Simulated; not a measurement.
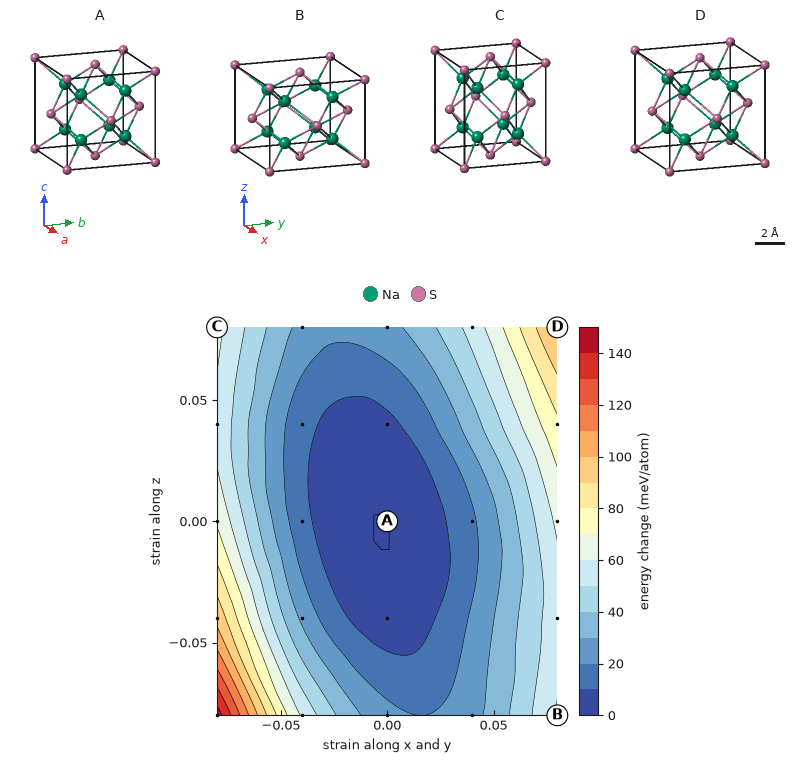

Energy scan for solid Na2S (Fm-3m), in which the cell is strained equally along x and y and separately along z, with the atoms kept at their fractional coordinates. x, y and z are the Cartesian axes of the input. The map is interpolated between the computed points (dots). The lettered frames are marked on it. A ball-and-stick model of the conventional cell (4 times the calculation's cell), seen slightly off an axis. Lengths and directions refer to the drawn axes.

Computed with DFT PBEsol, scalar-relativistic, plane waves, PAW. Settings: plane-wave cutoff 420 eV; k-point mesh 8 × 8 × 8; occupations gaussian; smearing width 0.05 eV; no spin polarisation. Energies (free energies at the smearing named) are counted from the cell as listed in its source, which wasn't relaxed.

Question: Where is the lowest point of the map, and what else does it tell?

Answer: In pairs of (strain along x and y; strain along z): the lowest computed point lies at (0.000, 0.000) (0.0 meV/atom), the highest at (−0.080, −0.080) (144.9 meV/atom). The valley is tilted: raising the in-plane strain is made harder by raising the strain along z. Over the ranges scanned the energy rises more along the first axis, the in-plane strain. The pressure runs from −4.3 GPa at (0.080, 0.080) to 11.8 GPa at (−0.080, −0.080). The frames lie at A (0.000, 0.000): 0.0 meV/atom, B (0.080, −0.080): 60.9 meV/atom, C (−0.080, 0.080): 62.5 meV/atom, D (0.080, 0.080): 102.7 meV/atom.

The computed points:

Rows: strain along x and y; columns: strain along z; values in meV/atom; a dash marks a point that wasn't computed.

```tsv
	−0.080	−0.040	0.000	0.040	0.080
−0.080	144.9	97.3	68.9	57.9	62.5
−0.040	58.8	28.2	13.8	13.9	27.2
0.000	23.1	4.6	0.0	7.9	27.0
0.040	26.8	–	18.5	–	54.2
0.080	60.9	56.0	62.1	78.0	102.7
```

Timing: 23 of the runs behind this (PBEsol single point; inputs of 3 atoms) took 1.4 to 3.8 s of wall time each (median 3 s), on one thread of Arm Neoverse V2 (where recorded). Some hosts were shared with other jobs. The program was a development build.
